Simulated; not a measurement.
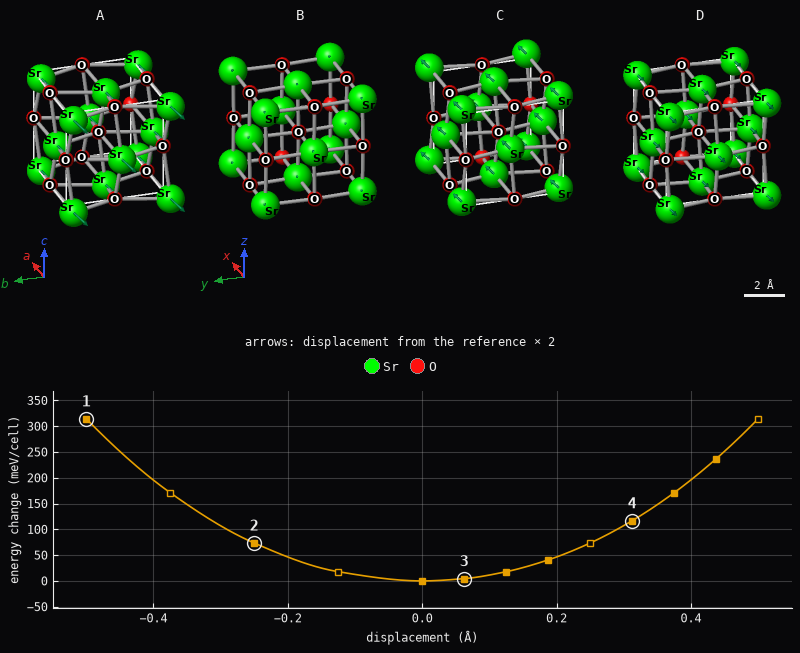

A scan of a crystal of SrO (Fm-3m): the whole Sr sublattice is shifted rigidly, along Cartesian [1 1 1], all else fixed. The frames are shuffled; the numbered points of the plot belong to them. Hollow markers are points alike by symmetry, not computed again. The picture is a ball-and-stick view of the conventional cell (4 times the calculation's cell), seen from a free direction. Green arrows: displacements from the reference. Lengths and directions refer to the drawn axes.

The calculation used DFT r2SCAN, scalar-relativistic, plane waves, PAW. Settings: plane-wave cutoff 500 eV; k-point mesh 8 × 8 × 8; occupations gaussian; smearing width 0.05 eV; no spin polarisation. Energies (free energies at the smearing named) are counted from the relaxed crystal.

Q: Match the frames to the points.

A: Point 1 is frame A (the displacement −0.50 Å, 314 meV/cell); 2 is frame D (the displacement −0.25 Å, 74 meV/cell); 3 is frame B (the displacement 0.0625 Å, 4 meV/cell); 4 is frame C (the displacement 0.3125 Å, 117 meV/cell). Of the computed points the lowest is at the displacement 0.00 Å, 0 meV/cell. The end points stand at 314 meV/cell (−0.50 Å) and 314 meV/cell (0.50 Å). A fit over the points gives a curvature at zero of about 2.3 eV/Å² per cell. The well is symmetric. At the highest point the shortest interatomic distance is 2.33 Å, against 2.58 Å in the reference. The distortion takes the space group from Fm-3m to R3m.

Run times: 9 of the runs behind this (r2SCAN single point; inputs of 2 atoms) took 2.7 to 7.5 s of wall time each (median 7.2 s), on one thread (processor not recorded). The program was a development build.
